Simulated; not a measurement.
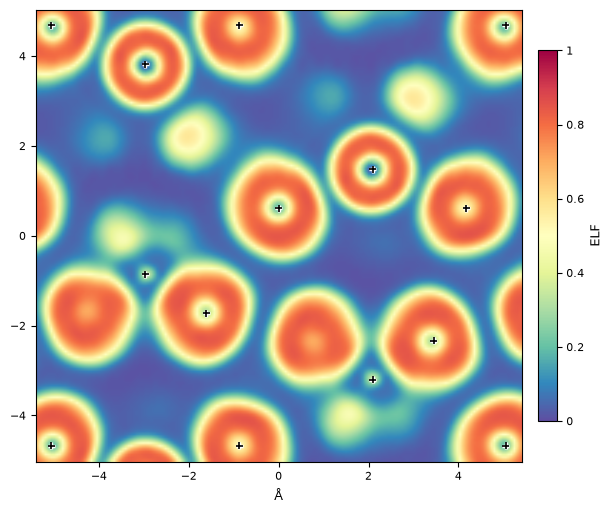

The electron localisation function on a plane through atoms (crosses mark nuclei in the plane).

The calculation used DFT PBEsol, scalar-relativistic, plane waves, PAW.

Candidates:
A. SiC, a = 4.36 Å, b = 4.36 Å, c = 4.36 Å, α = 90.00°, β = 90.00°, γ = 90.00°. Space group F-43m; a cell that goes back to a database of computed crystals (as listed there, or changed since), not necessarily the ambient phase.
B. ZrSiO₄, a = 6.62 Å, b = 6.62 Å, c = 10.11 Å, α = 109.09°, β = 109.09°, γ = 90.00°. Space group I4₁/amd; a cell that goes back to a database of computed crystals (as listed there, or changed since), not necessarily the ambient phase.
C. Zn₁₆Se₁₅ (cell charge +1, with a compensating background) (cell with a defect), a = 9.76 Å, b = 9.76 Å, c = 9.76 Å, α = 109.47°, β = 109.47°, γ = 109.47°. Spin-polarised.

Question: Which candidate gave the map?

Answer: Candidate B: ZrSiO₄ on the (110) plane of the calculation cell, which holds Zr, Si and O. Si–O (1.63 Å): the ELF peaks at about 0.85 between the atoms, as expected for a polar covalent bond. Zr–O (2.26 Å): the ELF peaks at about 0.85 in the valence shell of O, 0.7 Å from its nucleus, and drops to about 0.15 between the two atoms: no shared electron pair shows on this line.

Wall times: PBEsol cell relaxation (2 atoms), 1.7 s on 8 threads of Arm Neoverse N1; PBEsol single point (36 atoms), 5.6 s on 8 threads of Arm Neoverse N1; PBEsol relaxation (31 atoms), 16 min on 8 threads of Arm Neoverse V1. Each time covers all that its run computed. The hosts were shared, and the program was a development build.
